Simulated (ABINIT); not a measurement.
Run report: SnSe₂, geometry relaxation (part 1 of 3)

The run: geometry relaxation of SnSe₂ (3 atoms in the cell). Method and program: Kohn-Sham DFT of a periodic cell, PBEsol, JTH PAW PBE v2.0, no spin polarisation (ABINIT 10.8.3).

The structure derives from an entry of the Crystallography Open Database.

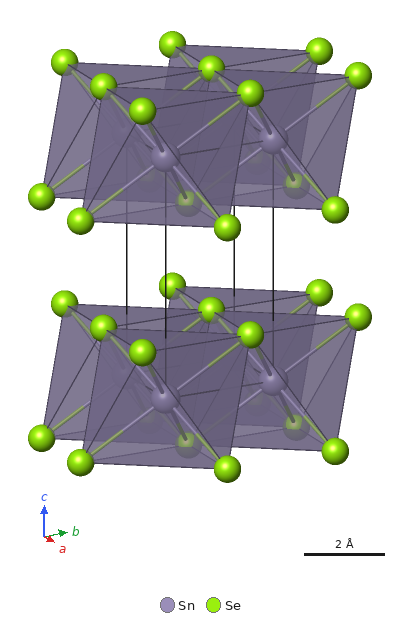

*The input geometry (polyhedral view of the cell of the calculation, seen slightly off an axis; polyhedra are completed across the faces of the cell). An atom can appear more than once, as a periodic image.*

Key numbers:

```csv
quantity,value
outcome,converged
space group (tolerance 0.01 Å),P-3m1 (164)
electrons treated,26
free energy,−2419.5019 eV
Fermi energy,1.979 eV
gap on the k-point mesh,0.59 eV
pressure,−0.01 GPa
final volume,78.07 Å³
largest force (length of the vector) at the end,0.001 eV/Å
final cell,"a = 3.815 Å, b = 3.815 Å, c = 6.192 Å, α = 90.00°, β = 90.00°, γ = 120.00°"
hardware,"1 thread of Arm Neoverse V2, 24 GiB of memory available, shared host"
```

Input:
```
# Pseudopotentials
pp_dirpath "./"
pseudos "Sn.GGA_PBE-JTH.xml, Se.GGA_PBE-JTH.xml"

# Structure
acell 7.2017462609 7.2017462609 11.5953595007
rprim
     1.0000000000     0.0000000000     0.0000000000
    -0.5000000000     0.8660254038     0.0000000000
     0.0000000000     0.0000000000     1.0000000000
ntypat 2
znucl 50 34
natom 3
typat 1 2 2
xcart
     0.0000000000     0.0000000000     0.0000000000
     1.9055000002     1.1001409378     4.6081360000
    -0.0000000002     2.2002818760     1.5278640000 Angstrom
chkprim 0
chksymtnons 0
tolsym 1.0e-6

# Plane-wave basis
ecut 598.650497 eV
pawecutdg 44.0
pawxcdev 0
pawovlp -1

# k points
kptopt 1
ngkpt 8 8 5
nshiftk 1
shiftk 0.0 0.0 0.0

# Exchange and correlation
ixc -116133

# Bands and occupations
nband 17
occopt 3
tsmear 0.00183747

# SCF cycle
nstep 100
tolvrs 1.0e-9

# Output
iomode 3
prtwf 0
prtden 0
prteig 0
prtebands 0

# Relaxation
ionmov 22
ntime 60
tolmxf 0.0005
optcell 2
dilatmx 1.08
ecutsm 0.5
```

Launch command:
```bash
abinit run.abi > log 2>&1
```

The program's output:
```
.Version 10.8.3 of ABINIT
 Symmetries : space group P-3 m 1 (#164); Bravais hP (primitive hexag.)
================================================================================
 Values of the parameters that define the memory need of the present run
     intxc =       0    ionmov =      22      iscf =      17    lmnmax =      18
     lnmax =       6     mgfft =      54  mpssoang =       3    mqgrid =    3740
     natom =       3  nloc_mem =       2    nspden =       1   nspinor =       1
    nsppol =       1      nsym =      12    n1xccc =       1    ntypat =       2
    occopt =       3   xclevel =       2
       mpw =        3267          nfft =       69984          nkpt =          40
 PAW method is used; the additional fine FFT grid is defined by:
   mgfftf=        80    nfftf =    184320
================================================================================
================================================================================

--------------------------------------------------------------------------------
------------- Echo of variables that govern the present computation ------------
--------------------------------------------------------------------------------
 -outvars: echo values of preprocessed input variables --------
            acell      7.2017462609E+00  7.2017462609E+00  1.1595359501E+01 Bohr
              amu      1.18710000E+02  7.89600000E+01
          chkprim           0
      chksymtnons           0
          dilatmx      1.08000000E+00
             ecut      2.20000000E+01 Hartree
           ecutsm      5.00000000E-01 Hartree
           ionmov          22
              ixc     -116133
         kptrlatt        8    0    0      0    8    0      0    0    5
          kptrlen      5.76139701E+01
            natom           3
            nband          17
            ngfft          36      36      54
          ngfftdg          48      48      80
             nkpt          40
            nstep         100
             nsym          12
            ntime          60
           ntypat           2
           occopt           3
          optcell           2
        pawecutdg      4.40000000E+01 Hartree
          pawovlp     -1.0000000000E+00
         pawxcdev           0
           prtden           0
        prtebands           0
           prteig           0
            prtwf           0
            rprim      1.0000000000E+00  0.0000000000E+00  0.0000000000E+00
                      -5.0000000000E-01  8.6602540380E-01  0.0000000000E+00
                       0.0000000000E+00  0.0000000000E+00  1.0000000000E+00
          spgroup         164
           tolmxf      5.00000000E-04
           tolsym      1.00000000E-06
           tolvrs      1.00000000E-09
           tsmear      1.83747000E-03 Hartree
            typat      1  2  2
           useylm           1
           xangst      0.0000000000E+00  0.0000000000E+00  0.0000000000E+00
                       1.9054999987E+00  1.1001409372E+00  4.6081359979E+00
                      -7.0517665732E-17  2.2002818744E+00  1.5278639979E+00
            xcart      0.0000000000E+00  0.0000000000E+00  0.0000000000E+00
                       3.6008731304E+00  2.0789650712E+00  8.7081149870E+00
                      -1.3325907527E-16  4.1579301424E+00  2.8872445137E+00
             xred      0.0000000000E+00  0.0000000000E+00  0.0000000000E+00
                       6.6666666667E-01  3.3333333333E-01  7.5100000017E-01
                       3.3333333333E-01  6.6666666667E-01  2.4899999983E-01
            znucl       50.00000   34.00000

================================================================================

 chkinp: Checking input parameters for consistency.

================================================================================
== DATASET  1 ==================================================================

--- !DatasetInfo
iteration_state: {dtset: 1, }
dimensions: {natom: 3, nkpt: 40, mband: 17, nsppol: 1, nspinor: 1, nspden: 1, mpw: 3267, }
cutoff_energies: {ecut:  22.0, pawecutdg:  44.0, }
electrons: {nelect:   2.60000000E+01, charge:   0.00000000E+00, occopt:   3.00000000E+00, tsmear:   1.83747000E-03, }
meta: {optdriver: 0, ionmov: 22, optcell: 2, iscf: 17, paral_kgb: 0, }
...

 Real(R)+Recip(G) space primitive vectors, cartesian coordinates (Bohr,Bohr^-1):
 R(1)=  7.2017463  0.0000000  0.0000000  G(1)=  0.1388552  0.0801681  0.0000000
 R(2)= -3.6008731  6.2368952  0.0000000  G(2)=  0.0000000  0.1603362  0.0000000
 R(3)=  0.0000000  0.0000000 11.5953595  G(3)=  0.0000000  0.0000000  0.0862414
 Unit cell volume ucvol=  5.2082339E+02 bohr^3
 Angles (23,13,12)=  9.00000000E+01  9.00000000E+01  1.20000000E+02 degrees

 Coarse grid specifications (used for wave-functions):

 getcut: wavevector=  0.0000  0.0000  0.0000  ngfft=  36  36  54
         ecut(hartree)=     25.661   => boxcut(ratio)=   2.04225

 Fine grid specifications (used for densities):

 getcut: wavevector=  0.0000  0.0000  0.0000  ngfft=  48  48  80
         ecut(hartree)=     51.322   => boxcut(ratio)=   2.06675

--- Pseudopotential description ------------------------------------------------
- pspini: atom type   1  psp file is ./Sn.GGA_PBE-JTH.xml
 Pseudopotential format is: paw10
 basis_size (lnmax)=  6 (lmn_size= 18), orbitals=   0   0   1   1   2   2
 Spheres core radius: rc_sph= 2.51086398
 Shapefunction is BESSEL type: shapef(r,l)=aa(1,l)*jl(q(1,l)*r)+aa(2,l)*jl(q(2,l)*r)
 Radius for shape functions =  1.40702157
 Compensation charge density is not taken into account in XC energy/potential

- pspini: atom type   2  psp file is ./Se.GGA_PBE-JTH.xml
 Pseudopotential format is: paw10
 basis_size (lnmax)=  4 (lmn_size=  8), orbitals=   0   0   1   1
 Spheres core radius: rc_sph= 2.21132333
 Shapefunction is BESSEL type: shapef(r,l)=aa(1,l)*jl(q(1,l)*r)+aa(2,l)*jl(q(2,l)*r)
 Radius for shape functions =  2.00656599
 Compensation charge density is not taken into account in XC energy/potential

   2.29087519E+03                                ecore*ucvol(ha*bohr**3)
--------------------------------------------------------------------------------

================================================================================

=== [ionmov=22] Limited-memory Broyden-Fletcher-Goldfarb-Shanno method
================================================================================

--- Iteration: ( 1/60) Internal Cycle: (1/1)
--------------------------------------------------------------------------------

---SELF-CONSISTENT-FIELD CONVERGENCE--------------------------------------------

--- !BeginCycle
iteration_state: {dtset: 1, itime: 1, icycle: 1, }
solver: {iscf: 17, nstep: 100, nline: 4, wfoptalg: 10, }
tolerances: {tolvrs: 1.00E-09, }
...

     iter   Etot(hartree)      deltaE(h)  residm     nres2
 ETOT  1  -88.828455463331    -8.883E+01 1.357E-01 3.722E+00
 ETOT  2  -88.914374787002    -8.592E-02 8.378E-03 9.551E-01
 ETOT  3  -88.913779577583     5.952E-04 3.735E-03 1.696E-01
 ETOT  4  -88.913694367081     8.521E-05 1.277E-03 3.280E-03
 ETOT  5  -88.913706785719    -1.242E-05 7.375E-04 2.478E-04
 ETOT  6  -88.913708949149    -2.163E-06 7.316E-04 1.020E-05
 ETOT  7  -88.913709012227    -6.308E-08 4.235E-04 3.633E-06
 ETOT  8  -88.913709069389    -5.716E-08 3.697E-04 2.720E-07
 ETOT  9  -88.913709072318    -2.929E-09 2.840E-04 7.767E-08
 ETOT 10  -88.913709073032    -7.136E-10 2.076E-04 1.352E-08
 ETOT 11  -88.913709073163    -1.311E-10 1.619E-04 6.202E-10

 At SCF step   11       nres2   =  6.20E-10 < tolvrs=  1.00E-09 =>converged.

 Cartesian components of stress tensor (hartree/bohr^3)
  sigma(1 1)= -6.48090015E-05  sigma(3 2)=  0.00000000E+00
  sigma(2 2)= -6.48090018E-05  sigma(3 1)=  0.00000000E+00
  sigma(3 3)= -1.28581274E-04  sigma(2 1)=  0.00000000E+00

--- !ResultsGS
iteration_state: {dtset: 1, itime: 1, icycle: 1, }
comment   : Summary of ground state results
lattice_vectors:
- [  7.2017463,   0.0000000,   0.0000000, ]
- [ -3.6008731,   6.2368952,   0.0000000, ]
- [  0.0000000,   0.0000000,  11.5953595, ]
lattice_lengths: [   7.20175,    7.20175,   11.59536, ]
lattice_angles: [ 90.000,  90.000, 120.000, ] # degrees, (23, 13, 12)
lattice_volume:   5.2082339E+02
convergence: {deltae: -1.311E-10, res2:  6.202E-10, residm:  1.619E-04, diffor: null, }
etotal    :  -8.89137091E+01
entropy   :   0.00000000E+00
fermie    :   7.82202870E-02
cartesian_stress_tensor: # hartree/bohr^3
- [ -6.48090015E-05,   0.00000000E+00,   0.00000000E+00, ]
- [  0.00000000E+00,  -6.48090018E-05,   0.00000000E+00, ]
- [  0.00000000E+00,   0.00000000E+00,  -1.28581274E-04, ]
pressure_GPa:   2.5322E+00
xred      :
- [  0.0000E+00,   0.0000E+00,   0.0000E+00, Sn]
- [  6.6667E-01,   3.3333E-01,   7.5100E-01, Se]
- [  3.3333E-01,   6.6667E-01,   2.4900E-01, Se]
cartesian_forces: # hartree/bohr
- [  1.24629274E-29,   3.59773724E-29,  -0.00000000E+00, ]
- [  1.99406838E-28,   1.87082337E-28,  -1.18116588E-02, ]
- [ -2.11869766E-28,  -2.23059709E-28,   1.18116588E-02, ]
force_length_stats: {min:   3.80748721E-29, max:   1.18116588E-02, mean:   7.87443921E-03, }
...

 Integrated electronic density in atomic spheres:
 ------------------------------------------------
 Atom  Sphere_radius  Integrated_density
    1        2.51086         11.91564003
    2        2.21132          3.93853737
    3        2.21132          3.93853737

---OUTPUT-----------------------------------------------------------------------

 Cartesian coordinates (xcart) [bohr]
  0.00000000000000E+00  0.00000000000000E+00  0.00000000000000E+00
  3.60087313045000E+00  2.07896507122035E+00  8.70811498700111E+00
 -1.33259075272655E-16  4.15793014244071E+00  2.88724451369889E+00
 Reduced coordinates (xred)
  0.00000000000000E+00  0.00000000000000E+00  0.00000000000000E+00
  6.66666666666667E-01  3.33333333333333E-01  7.51000000170362E-01
  3.33333333333333E-01  6.66666666666667E-01  2.48999999829638E-01
 Cartesian forces (fcart) [Ha/bohr]; max,rms= 1.18117E-02 5.56807E-03 (free atoms)
  1.24629273956948E-29  3.59773724333292E-29 -0.00000000000000E+00
  1.99406838331116E-28  1.87082336653312E-28 -1.18116588080948E-02
 -2.11869765726811E-28 -2.23059709086641E-28  1.18116588080948E-02
 Gradient of E wrt nuclear positions in reduced coordinates (gred)
 -8.97548407718129E-29 -1.79509681543626E-28 -0.00000000000000E+00
 -1.43607745234901E-27 -4.48774203859065E-28  1.36960430179469E-01
  1.52583229312082E-27  6.28283885402690E-28 -1.36960430179469E-01
 Scale of Primitive Cell (acell) [bohr]
  7.20174626090000E+00  7.20174626090000E+00  1.15953595007000E+01
 Real space primitive translations (rprimd) [bohr]
  7.20174626090000E+00  0.00000000000000E+00  0.00000000000000E+00
 -3.60087313045000E+00  6.23689521366106E+00  0.00000000000000E+00
  0.00000000000000E+00  0.00000000000000E+00  1.15953595007000E+01
 Unitary Cell Volume (ucvol) [Bohr^3]=  5.20823391543953E+02
 Angles (23,13,12)= [degrees]
  9.00000000000000E+01  9.00000000000000E+01  1.19999999999554E+02
 Lengths [Bohr]
  7.20174626090000E+00  7.20174626099706E+00  1.15953595007000E+01
 Stress tensor in cartesian coordinates (strten) [Ha/bohr^3]
 -6.48090014931709E-05  0.00000000000000E+00  0.00000000000000E+00
  0.00000000000000E+00 -6.48090017943467E-05  0.00000000000000E+00
  0.00000000000000E+00  0.00000000000000E+00 -1.28581273587839E-04
 Total energy (etotal) [Ha]= -8.89137090731627E+01

--- Iteration: ( 2/60) Internal Cycle: (1/1)
--------------------------------------------------------------------------------

---SELF-CONSISTENT-FIELD CONVERGENCE--------------------------------------------

--- !BeginCycle
iteration_state: {dtset: 1, itime: 2, icycle: 1, }
solver: {iscf: 17, nstep: 100, nline: 4, wfoptalg: 10, }
tolerances: {tolvrs: 1.00E-09, }
...

     iter   Etot(hartree)      deltaE(h)  residm     nres2
 ETOT  1  -88.918022975400    -8.892E+01 1.184E-04 6.869E-01
 ETOT  2  -88.914374006813     3.649E-03 1.141E-04 3.754E-02
 ETOT  3  -88.914297537661     7.647E-05 1.793E-04 1.209E-02
 ETOT  4  -88.914278208496     1.933E-05 2.084E-04 6.968E-04
 ETOT  5  -88.914284421784    -6.213E-06 1.914E-04 1.642E-04
 ETOT  6  -88.914285411726    -9.899E-07 1.202E-04 1.318E-05
 ETOT  7  -88.914285550370    -1.386E-07 9.692E-05 2.179E-06
 ETOT  8  -88.914285596932    -4.656E-08 6.907E-05 9.745E-08
 ETOT  9  -88.914285599352    -2.419E-09 5.166E-05 8.122E-08
 ETOT 10  -88.914285599331     2.038E-11 3.827E-05 3.474E-09
 ETOT 11  -88.914285599350    -1.883E-11 3.184E-05 9.180E-10

 At SCF step   11       nres2   =  9.18E-10 < tolvrs=  1.00E-09 =>converged.

 Cartesian components of stress tensor (hartree/bohr^3)
  sigma(1 1)= -4.01784279E-05  sigma(3 2)=  0.00000000E+00
  sigma(2 2)= -4.01784282E-05  sigma(3 1)=  0.00000000E+00
  sigma(3 3)= -9.42227078E-05  sigma(2 1)=  0.00000000E+00
```
